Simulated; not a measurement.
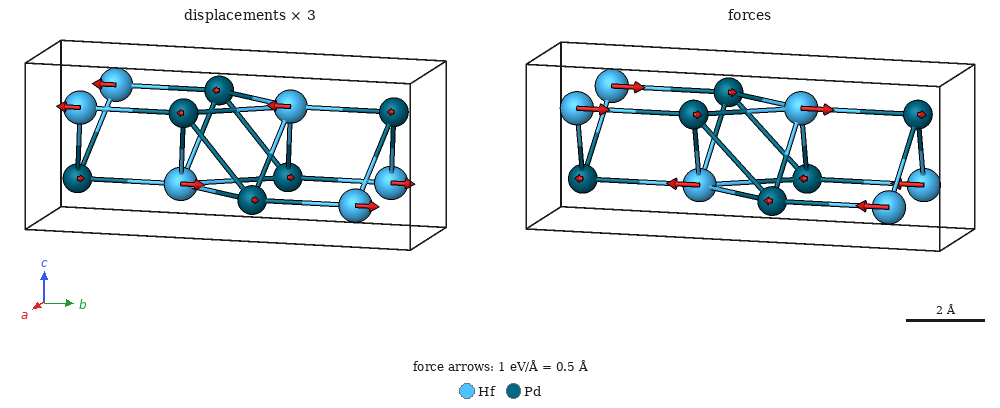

Left: solid HfPd (set up in Cmcm) in its unrelaxed database cell, with red arrows for the displacements applied to it (without the part that the change of the cell carries along). Right: the displaced structure with the computed forces. Besides, the cell is strained by +7.4 % along b, −1.1 % along c, −2.1 % along a (volume +4.1 %). The picture is a ball-and-stick view of the conventional cell (2 times the calculation's cell), seen slightly off an axis. Lengths and directions refer to the drawn axes.

Theory: DFT PBE, scalar-relativistic, plane waves, PAW. Settings: plane-wave cutoff 420 eV; k-point mesh 14 × 14 × 10; occupations gaussian; smearing width 0.1 eV; no spin polarisation.

### How do the forces relate to the distortion?

Atoms are displaced by up to 0.22 Å (root mean square over those that move 0.16 Å) relative to the cell. No relaxation follows. Among the bonded contacts that change: Hf–Pd 2.763 → 3.123 Å, Pd–Pd 2.846 → 3.007 Å, Hf–Pd 2.779 → 2.702 Å. The space group stays Cmcm (No. 63). It costs 159 meV per atom. Pressure: 4.1 GPa before, 3.4 GPa after. The principal stresses (compression positive) are 8.8 GPa along a, 8.6 GPa along c, −7.1 GPa along b. The largest forces, 1.8 eV/Å, act on 2 Hf atoms of the calculation's cell. The forces point straight back along the displacements (cosine −1.00).

Time and hardware: of two timed runs behind this (PBE single point; inputs of 4 atoms), the shorter took 32 s of wall time and the longer 38 s, on one thread (processor not recorded). The program was a development build.
